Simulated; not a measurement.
```xyz
5
Lattice="3.7729 0.0000 0.0000 0.0000 3.7729 0.0000 0.0000 0.0000 3.7729" Properties=species:S:1:pos:R:3 pbc="T T T"
Zn    0.0000    0.0000    0.0000
Fe    1.8864    0.0000    1.8864
Fe    0.0000    1.8864    1.8864
Fe    1.8864    1.8864    0.0000
C     1.8864    1.8864    1.8864
```

Space group Pm-3m; spin-polarised. Net moment 4.1 μB in the 5-atom cell of the calculation; other magnetic orders weren't tried. The cell comes from a database of computed structures, not from a measurement.

These are results of DFT PBE, scalar-relativistic, plane waves, PAW, not measurements.

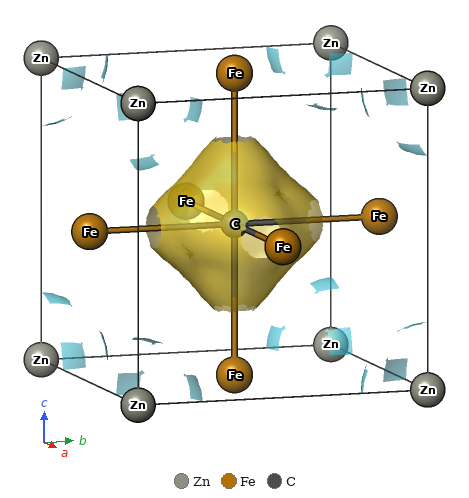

ZnFe$_{3}$C. Deformation density (self-consistent density less superposed neutral spherical atoms): yellow surfaces at +0.06 and cyan ones at −0.06 e/Å³, in the conventional cell seen slightly off an axis (the regions close to the nuclei are left out). Cores are masked to 0.8 Å (Zn), 0.9 Å (Fe) and 0.6 Å (C).

Core electrons are frozen (PAW), so the fields are smoothed inside the atomic spheres.

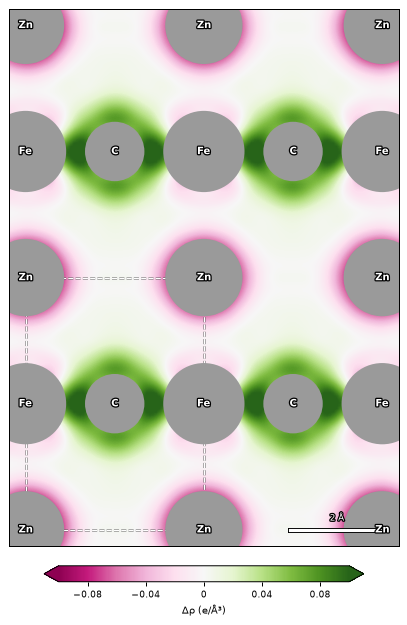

The same field as a map on the (011) plane of the conventional cell, with grey discs over the atomic cores.

Read the map: where is density gained and where lost?

Answer. C–Fe (1.89 Å): Δρ is +0.11 e/Å³ at the midpoint, with a peak of 0.12 e/Å³ 0.8 Å from C: a build-up of bond charge.
Fe–Fe (2.67 Å): Δρ is +0.016 e/Å³ at the midpoint (this contact isn't in the plane drawn).
Fe–Zn (2.67 Å): Δρ is about zero at the midpoint.
Over the whole cell, outside the masked cores, the largest gain, 0.12 e/Å³, lies 0.8 Å from a carbon nucleus and 1.1 Å from an iron one, and the largest loss lies at the edge of the masked core of Zn.
The rearranged charge, half the integral of |Δρ|, is about 0.13 e an atom.

Does the calculation give a gap?

Answer. It is a metal at this level of theory.

Run time: 83 s on 2 threads of Arm Neoverse N1, on a shared host, peak memory 0.54 GiB.
